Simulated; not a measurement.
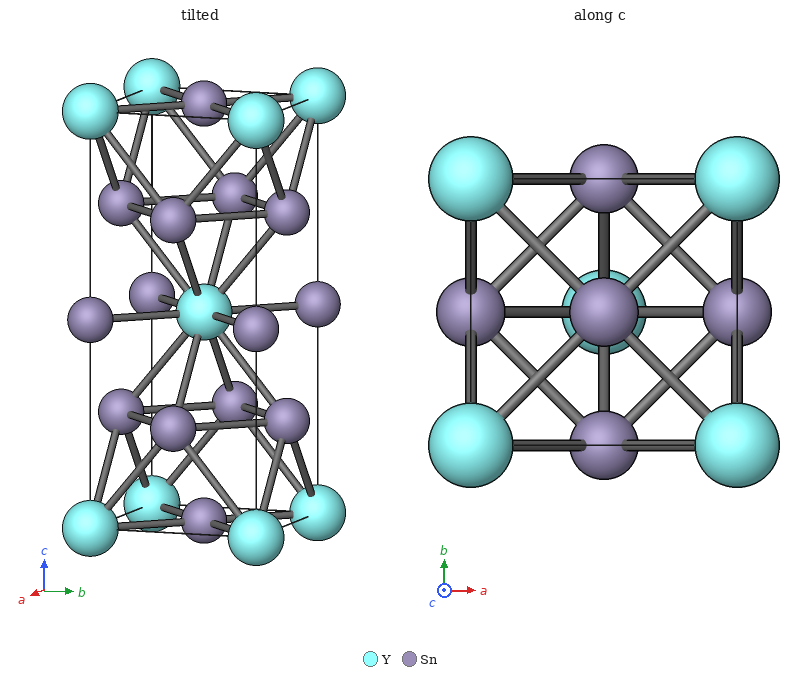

A ball-and-stick rendering, viewed slightly off an axis and along the c axis. The frame is the conventional unit cell; atoms at its boundary are shown with their periodic copies. Cell: a = 4.44 Å, b = 4.44 Å, c = 10.60 Å, α = 90.00°, β = 90.00°, γ = 90.00°.

It goes back to a structure listed in the Materials Project. Earlier steps of the study may have refined or changed the cell and positions. It went into a calculation with the program.

Summary of the structure:

The structure is one of YSn₃. The symmetry is that of I4/mmm (No. 139), on a body-centred tetragonal lattice. With Z = 2, the cell contains 2 Y, 6 Sn. Around each Y lie twelve Sn at about 3.1 to 3.5 Å. Sn takes two kinds of site: 2b with four Y in a square planar arrangement at about 3.1 Å; 4d with four Y and four Sn (about 3.5 Å to Y, 3.1 Å to Sn). The bonds build a three-dimensional framework.

Setup: DFT r2SCAN, scalar-relativistic, plane waves, PAW; plane waves to 500 eV, k-points about 0.14 Å⁻¹ apart, Gaussian smearing of 0.1 eV, no spin polarisation.

Does it come out as a metal, or with a gap?

No gap: in this calculation bands cross the Fermi level.

Give the Bader charge of each element.

Y +1.53 e; Sn -0.74 to -0.40 e.

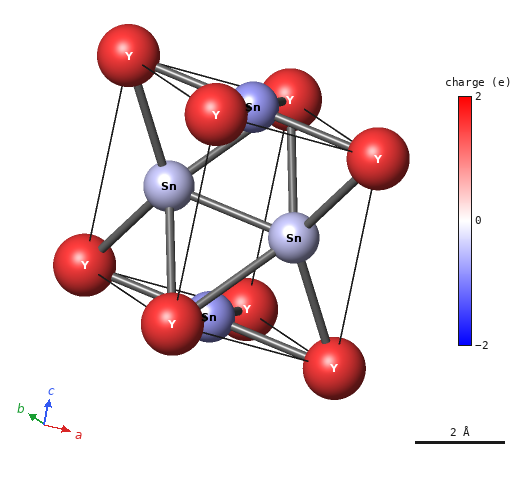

The atoms coloured by those charges. The run's cell of 4 atoms is drawn in a reduced setting, so axes and origin can differ from the first picture.

Does the calculation find this structure at rest?

Yes. All forces vanish to within 0.01 eV/Å. The pressure is 0.0 GPa, close to zero.

The r2SCAN single point behind this (4 atoms in its input) needed 4.1 min on one thread (processor not recorded). The program was a development build.
